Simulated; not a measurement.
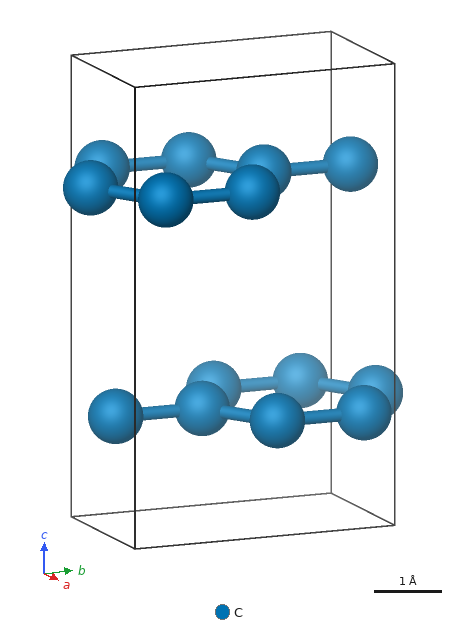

An orthographic ball-and-stick view of the structure, slightly off an axis. The parallelepiped is the conventional unit cell.

Contacts drawn as bonds: C–C up to 1.76 Å (cut-off distances).

**Determine the atoms per cell.**

8 (carbon), counting shared atoms by their share.

**What is the Hermann-Mauguin symbol of the space group?**

Cmcm (No. 63), with C on 4c and C on 4c.

**What lies around C?**

Three C in a trigonal planar arrangement at about 1.4 Å.

Origin of the cell: a structure as deposited in the Crystallography Open Database. The cell was then strained or its atoms displaced on purpose. It was the input of a calculation with the program.

The r2SCAN single point behind this (4 atoms in its input) needed 2.9 s of wall time on 2 threads of Arm Neoverse V2, with a peak memory of 0.4 GiB. The host was shared, and the program was a development build.
